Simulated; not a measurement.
# Calculations on HfOs

### Scan

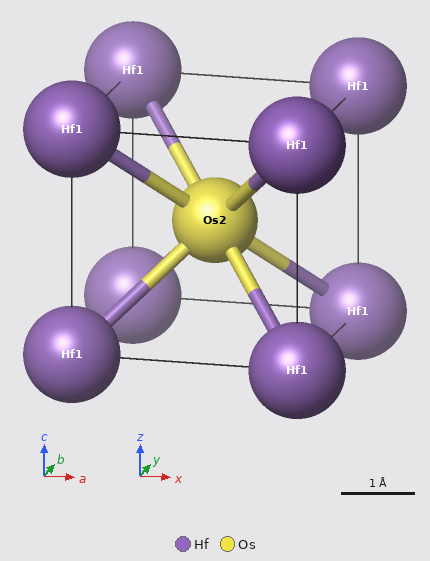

A scan of crystalline HfOs (Pm-3m): the ratio of the cell's length along [111] to its lengths across, counted as 1 for the reference, is changed at fixed volume (a trigonal path), with the atoms kept at their fractional coordinates. x, y and z are the Cartesian axes of the input. The picture shows the reference cell. A ball-and-stick model of the cell of the calculation, seen slightly off an axis.

These are results of DFT PBEsol, scalar-relativistic, plane waves, PAW, not measurements. Set-up: plane-wave cutoff 420 eV; k-point mesh 16 × 16 × 16; occupations gaussian; smearing width 0.15 eV; no spin polarisation. Energies (free energies at the smearing named) are counted from the cell as listed in its source, which wasn't relaxed.

Input file:
```yaml
crystal:
  lattice:
    - [3.239, 0.0, 0.0]
    - [0.0, 3.239, 0.0]
    - [0.0, 0.0, 3.239]
  atoms:
    - { symbol: Hf, position: [0.0, 0.0, 0.0] }
    - { symbol: Os, position: [0.5, 0.5, 0.5] }
basis:
  ecutwfc: 420
kpoints:
  mp_grid: { grid: [16, 16, 16] }
hamiltonian:
  xc: pbesol
scf:
  occupations: { method: gaussian, width: 0.15 }
output:
  forces: true
  stress: true
  eigenvalues: true
```

Run as
```bash
dft run input.yaml --threads 1 --pin off --max-ram 2560MiB --backend cpu --events-out ev --progress --plain --runs-dir out
```

Predict the energy profile (the relative ratio: 0.50, 0.60, 0.71, 0.85, 0.93, 1.00, 1.08, 1.20, 1.41, 1.70, 2.00).

Answer.
```
axial ratio over its reference value  energy change (meV/atom)
                                0.50                     10311
                                0.60                      4135
                                0.71                      1484
                                0.85                       259
                                0.93                        45
                                1.00                         0
                                1.08                        41
                                1.20                       208
                                1.41                       617
                                1.70                      1061
                                2.00                      1186
```

The lowest computed point lies at the relative ratio 1.00 (0 meV/atom). The unrelaxed reference is under a pressure of −3.2 GPa. The distortion takes the space group from Pm-3m to R-3m, except for Fm-3m at 2.00. At the relative ratio 2.00 the cell of the drawing goes a 3.239 → 3.636 Å, b 3.239 → 3.636 Å, c 3.239 → 3.636 Å, α 90.0° → 60.0°, β 90.0° → 60.0°, γ 90.0° → 60.0°.

As a plot:

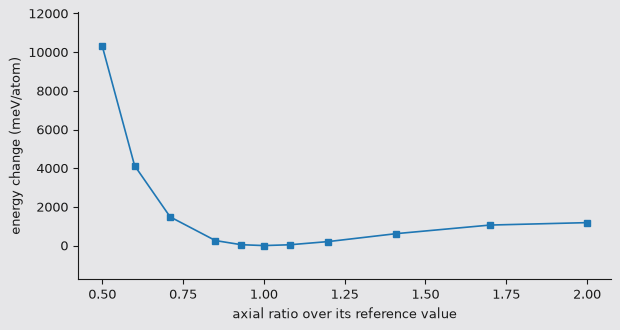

### Scan

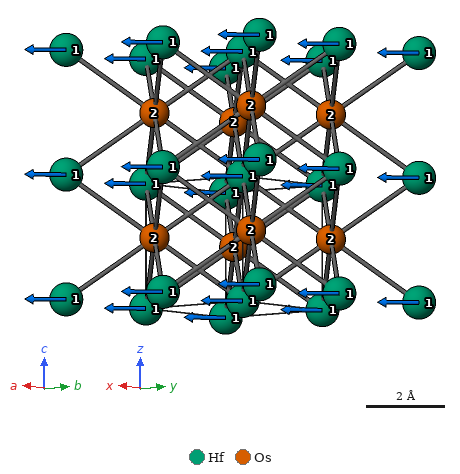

Solid HfOs (Pm-3m): the whole Hf sublattice is shifted rigidly, along Cartesian [1 -1 0], all else fixed. The picture shows the reference cell. The blue arrows give the direction of positive displacement. A ball-and-stick model of the cell of the calculation, repeated 2 × 2 × 2 with one cell outlined, seen from a free direction.

All numbers below come from an electronic-structure code, DFT PBEsol, scalar-relativistic, plane waves, PAW. (plane-wave cutoff 420 eV; k-point mesh 14 × 14 × 14; occupations gaussian; smearing width 0.15 eV; no spin polarisation). Energies (free energies at the smearing named) are counted from the cell as listed in its source, which wasn't relaxed.

```xyz
2
Lattice="3.2390 0.0000 0.0000 0.0000 3.2390 0.0000 0.0000 0.0000 3.2390" Properties=species:S:1:pos:R:3 pbc="T T T"
Hf    0.0000    0.0000    0.0000
Os    1.6195    1.6195    1.6195
```

What energies does the calculation give (the displacement: −0.1000, −0.0750, −0.0500, −0.0250, 0.0000, 0.0125, 0.0250, 0.0375, 0.0500, 0.0625, 0.0750, 0.0875, 0.1000 Å)?

| displacement (Å) | energy change (meV/cell) |
| --- | --- |
| −0.1000 | 39.2 |
| −0.0750 | 22.0 |
| −0.0500 | 9.8 |
| −0.0250 | 2.4 |
| 0.0000 | 0.0 |
| 0.0125 | 0.6 |
| 0.0250 | 2.4 |
| 0.0375 | 5.5 |
| 0.0500 | 9.8 |
| 0.0625 | 15.3 |
| 0.0750 | 22.0 |
| 0.0875 | 30.0 |
| 0.1000 | 39.2 |

Points that are alike by symmetry were computed once.

Of the computed points the lowest is at the displacement 0.00 Å, 0.0 meV/cell. A fit over the points gives a curvature at zero of about 7.8 eV/Å² per cell. The well is symmetric. At the highest point the shortest interatomic distance is 2.72 Å, against 2.81 Å in the reference. The distortion takes the space group from Pm-3m to Amm2.

### Energy map

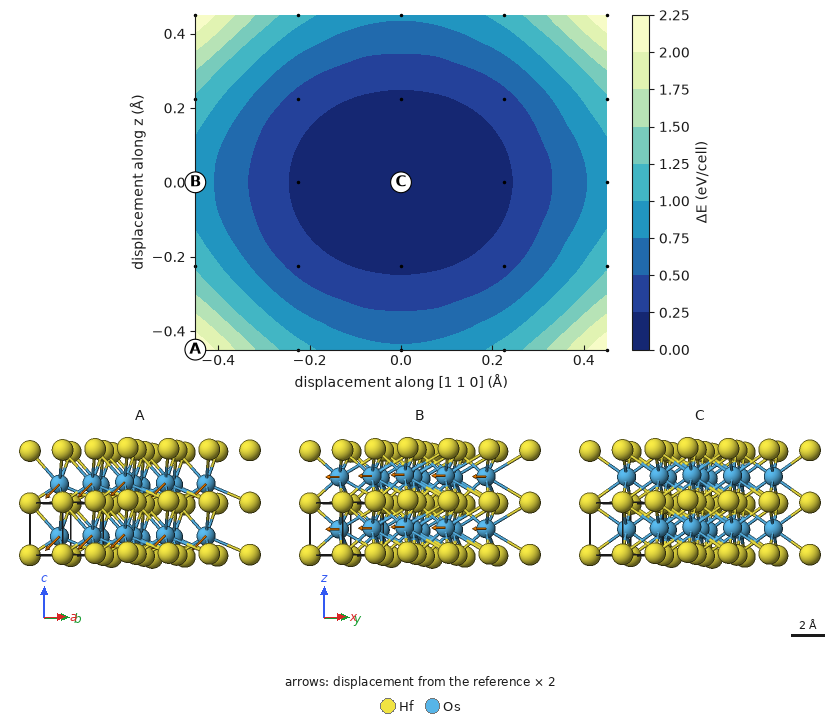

Energy scan for solid HfOs (Pm-3m), in which the Os atom (one in each cell of 2 atoms) is moved over the plane of the Cartesian directions [1 1 0] and z, all else fixed. The map is interpolated between the computed points (dots). The lettered frames are marked on it. Style: ball-and-stick. Shown: the cell of the calculation, repeated 3 × 3 × 2 with one cell outlined, nearly along the normal of the scanned plane. Orange arrows: displacements from the reference.

Theory: DFT PBEsol, scalar-relativistic, plane waves, PAW. (plane-wave cutoff 420 eV; k-point mesh 14 × 14 × 14; occupations gaussian; smearing width 0.15 eV; no spin polarisation). Energies (free energies at the smearing named) are counted from the cell as listed in its source, which wasn't relaxed.

> Where is the lowest point of the map, and what else does it tell?

In pairs of (displacement along [1 1 0] (Å); displacement along z (Å)): the lowest computed point lies at (0.000, 0.000) (0.00 eV/cell), the highest at (−0.450, −0.450), (0.450, 0.450), (0.450, −0.450), (−0.450, 0.450) (2.22 eV/cell).  Over the ranges scanned the energy rises by about as much along both axes. The frames lie at A (−0.450, −0.450): 2.22 eV/cell, B (−0.450, 0.000): 0.88 eV/cell, C (0.000, 0.000): 0.00 eV/cell.

Run times: 28 of the runs behind this (PBEsol single point; inputs of 2 atoms) took 4.8 to 84 s of wall time each (median 24 s), on one thread of Arm Neoverse V2. The hosts were shared, so the times are rough. The program was a development build.
